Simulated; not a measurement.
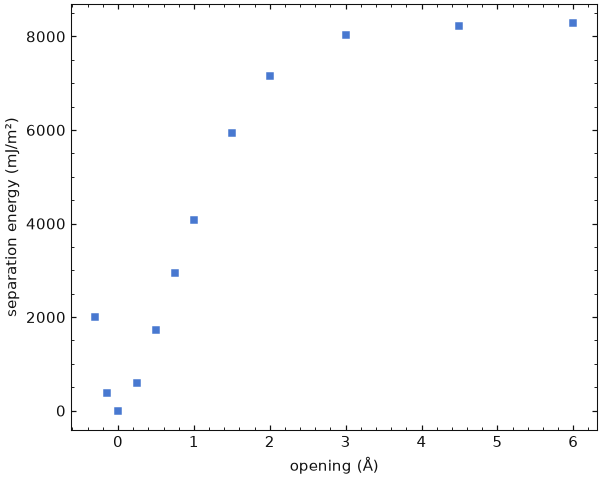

The figure shows the separation energy against opening for AlN, space group P6_3mc (No. 186).

Structure:
```
CELL_PARAMETERS angstrom
-3.10667 0.00000 0.00000
-1.55333 -2.69045 0.00000
0.00000 0.00000 9.95681
ATOMIC_POSITIONS crystal
Al 0.33333 0.33333 0.65460
Al 0.33333 0.33333 0.15460
Al 0.66667 0.66667 0.90460
Al 0.66667 0.66667 0.40460
N 0.33333 0.33333 0.84540
N 0.33333 0.33333 0.34540
N 0.66667 0.66667 0.09540
N 0.66667 0.66667 0.59540
```

Calculation: rigid opening of a crystal across a plane by lengthening cell vector c along the normal, one cut a cell, unrelaxed, by plane-wave density functional theory with PAW datasets, free energies less that of the undisturbed cell; scalar-relativistic. Level: r2SCAN, no spin polarisation.

- wave cutoff: 500 eV
- k mesh: 8×8×3
- occupations: Gaussian
- smearing width: 0.05 eV
- k shift: (0, 0, 0) (mesh steps)
- start: relaxed
- height of the cut: 0 (fraction of cell vector c)

From this curve and the settings, what does the calculation give for the traction and gap on the k mesh at the same points?

The traction goes from −170 GPa at opening −0.30 Å to 0 GPa at 6.00 Å, not monotonically, with a high of 49 GPa at 0.50 Å. The gap on the k mesh is closed at 4 of the 12 points and is largest, 5.073 eV, at −0.30 Å.

```tsv
opening (Å)	traction (GPa)	gap on the k mesh (eV)
-0.30	-170	5.073
-0.15	-58	4.987
0.00	0	4.880
0.25	39	4.402
0.50	49	3.388
0.75	48	2.365
1.00	43	1.447
1.50	31	0.097
2.00	18	0.000
3.00	3	0.000
4.50	1	0.000
6.00	0	0.000
```

Note: gap closes along the scan on a mesh chosen for the insulator; odd k mesh can miss points on the zone edge.

Timing: 12 of the runs behind this (r2SCAN single point; inputs of 8 atoms) needed 5.2 to 18 s of wall time each (median 8.4 s), on 2 threads of Arm Neoverse V1. Launch command: `dft run input.yaml --threads 2 --pin off --max-ram 5120MiB --backend cpu --events-out ev --progress --plain --runs-dir out`. The hosts were shared, and the program was a development build.
